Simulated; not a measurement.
# MgO: what the fields show

Input

```
crystal:
  lattice:
    - [3.4947663863, 0.0, 0.0]
    - [-1.7473831932, 3.0265564708, 0.0]
    - [0.0, 0.0, 4.1947132299]
  atoms:
    - { symbol: Mg, position: [0.6666666667, 0.3333333333, 0.7431818939] }
    - { symbol: Mg, position: [0.3333333333, 0.6666666667, 0.2568181061] }
    - { symbol: O, position: [0.6666666667, 0.3333333333, 0.2492848347] }
    - { symbol: O, position: [0.3333333333, 0.6666666667, 0.7507151653] }
basis:
  ecutwfc: 520.0
kpoints:
  mp_grid: { grid: [9, 9, 6] }
hamiltonian:
  xc: pbesol
  pseudopotentials: { kind: paw, paw: { folder: soft_1 } }
scf:
  occupations: { method: gaussian, width: 0.05 }
output:
  forces: true
  stress: true
  eigenvalues: true
  write_density: true
  write_potential: true
  elf: true
  volumetric_format: npy
```

Launched as:

```sh
dft run input.yaml --threads 1 --pin off --max-ram 2048MiB --backend cpu --events-out ev --progress --plain --runs-dir out
```

Below, planes, directions and counts refer to the conventional cell (a = 3.49 Å, b = 3.49 Å, c = 4.19 Å, α = 90.00°, β = 90.00°, γ = 120.00°).

Space group P-3m1; a cell that goes back to a database of computed crystals (as listed there, or changed since), not necessarily the ambient phase; not relaxed (largest force 0.4 eV/Å); PAW files of the earlier set (soft_1).

The calculation used DFT PBEsol, scalar-relativistic, plane waves, PAW.

The density is the valence pseudo-density of a PAW calculation; it isn't the true density close to the nuclei.

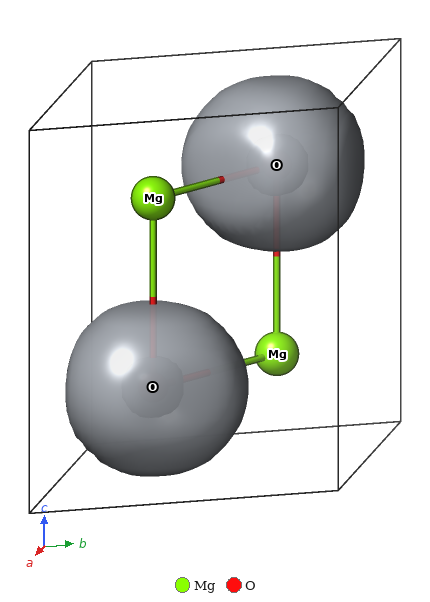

Figure 1. Isosurface of the electron localisation function at 0.65 (grey), seen slightly off an axis. Only the valence region is drawn (cores and ρ < 0.01 e/Å³ removed). Sticks mark near contacts.

Identify the bonds, lone pairs and shells in this picture.

Answer. The ELF exceeds this value in two regions wrapped around O (the valence shell of each), counted in one cell of 4 atoms. Any copies at cell faces, edges or corners count once. Profiles from the grid: Mg–O (2.02 Å): the ELF peaks at about 0.85 in the valence shell of O, 0.7 Å from its nucleus, and is about 0.35 at the midpoint; an ionic contact with no shared pair. Mg–O (2.07 Å): the ELF peaks at about 0.85 in the valence shell of O, 0.7 Å from its nucleus, and is about 0.35 at the midpoint: an ionic contact with no shared pair.

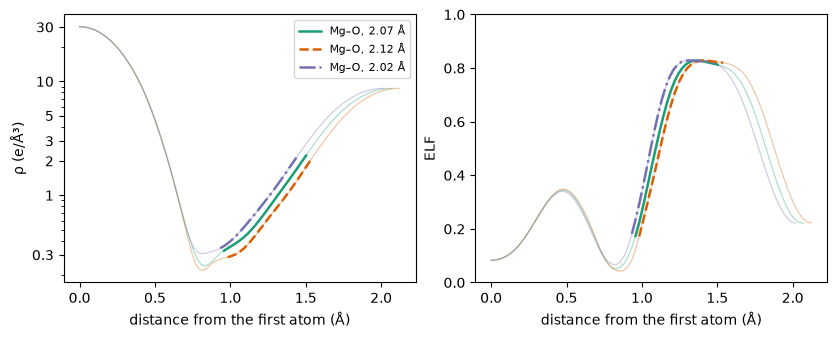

Figure 2. Valence electron density and electron localisation function along straight lines between neighbouring atoms. Thin, pale parts lie inside the atomic spheres.

Compare the contacts.

Answer. Mg–O (2.07 Å): the density is about 0.38 e/Å³ at the midpoint; the ELF peaks at about 0.85 in the valence shell of O, 0.7 Å from its nucleus, and is about 0.35 at the midpoint (a largely ionic contact).
Mg–O (2.12 Å): ρ is about 0.32 e/Å³ halfway; the ELF peaks at about 0.85 in the valence shell of O, 0.7 Å from its nucleus, and is about 0.35 at the midpoint (a largely ionic contact).
Mg–O (2.02 Å): the density is about 0.4 e/Å³ at the midpoint; the ELF peaks at about 0.85 in the valence shell of O, 0.7 Å from its nucleus, and is about 0.35 at the midpoint; a largely ionic contact.

Metal or insulator at this level of theory?

Answer. It is gapped, with a Kohn–Sham gap of 3.3 eV on the k-point mesh, an upper bound to the gap of this method.

The PBEsol single point behind this (4 atoms in its input) took 1.8 s (wall time) on one thread of AMD EPYC 9R45 (Zen 5), with a peak memory of 0.4 GiB. The host was shared, and the program was a development build.
